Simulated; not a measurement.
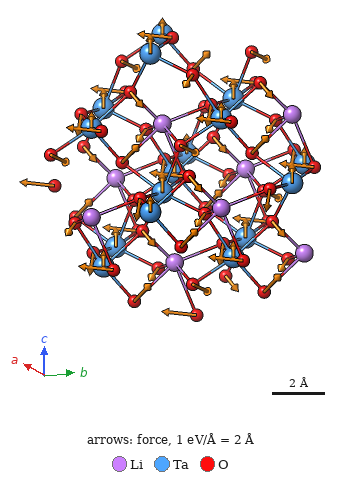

Starting geometry of a crystal of LiTa2O6 (set up in R3) with the computed forces as orange arrows. The picture is a ball-and-stick view of the atoms within 5.8 Å of the atom that moves most (axes of the conventional cell (3 times the calculation's cell)), seen from a free direction. Lengths and directions refer to the drawn axes.

Case: 1 of 2 Li taken out, relaxed.

All numbers below come from an electronic-structure code, DFT r2SCAN, scalar-relativistic, plane waves, PAW. Settings: plane-wave cutoff 500 eV; k-point mesh 6 × 6 × 6; occupations gaussian; smearing width 0.1 eV; no spin polarisation; cell and atoms relaxed; force threshold 0.025 eV/Å; at most 70 steps.

Q: Is this structure relaxed? If not, where do the atoms go?

A: It isn't relaxed: the largest force vector, on O atoms, is 0.71 eV/Å. The atoms end up moving mostly along the starting forces (cosine between the two patterns 0.88). Over 7 accepted moves (10 points after the start) the energy falls by 34.7 meV per atom. Largest force component: 0.69 eV/Å at the start, 0.0052 eV/Å at the end. Pressure: −1.75 GPa at the start and 0.00 GPa at the end. The line search rejected the trial steps at points 3, 6 of the run, counted from 0. At 1 point the geometry stayed and the basis and grid were re-selected for the new cell (energy shift of 0.2 meV per atom at most each time). The largest moves relative to the cell, 0.28 Å, are those of O atoms. Largest moves by element: O 0.28 Å, Ta 0.14 Å, Li 0.01 Å. The drawn cell changes as follows: a = b 5.137 → 5.223 Å (+1.7 %), c 13.799 → 13.881 Å (+0.6 %); the volume changes by +4.0 %. Some distances before and after: O–Ta 2.071 → 2.007 Å, O–Ta 1.912 → 1.940 Å, Li–O 2.036 → 2.056 Å, Li–O 2.277 → 2.262 Å. Among the angles between lasting bonds that change: Ta–O–Ta 140.8° → 157.6°, O–Ta–O 89.0° → 96.8°, O–Ta–O 82.3° → 89.7°. The space group stays R3 (No. 146). Cost: 4.4 min on 2 threads of Arm Neoverse V1 (shared host), peak memory 0.81 GiB.

Limits of the set-up: an odd number of electrons was run without spin polarisation, which fails if the electron would localise.
